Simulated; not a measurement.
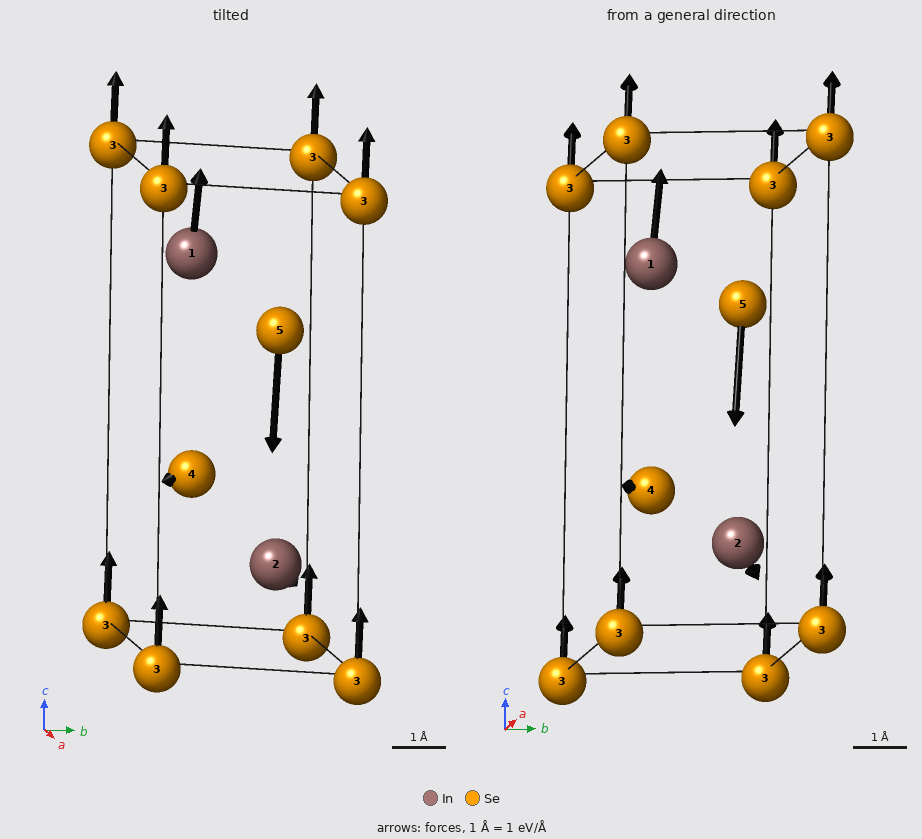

The crystal in a spheres-only representation, seen slightly off an axis and from a general direction. The wireframe shows the simulation cell. The arrows are the computed forces on the atoms.

System: In2Se3. Calculation details: DFT PBEsol, scalar-relativistic, plane waves, PAW; a basis cut at 420 eV, 14×14×6 k-points, Gaussian smearing of 0.15 eV, no spin polarisation.

> Is this an equilibrium geometry?

No. The atoms still feel forces of up to about 2 eV/Å, far above a usual threshold of 0.01 to 0.03 eV/Å.

> Which atom carries the strongest force?

Se5, about 2 eV/Å.

Starting structure: a structure listed in the Materials Project. The cell was then strained or its atoms displaced on purpose. It was the input of a calculation with the program.

Cost: the PBEsol single point behind this (5 atoms in its input) took 4.6 min on 2 threads of Intel Xeon at 2.5 GHz (Skylake/Cascade Lake), with a peak memory of 2.1 GiB. The host was shared with other jobs. The program was a development build.
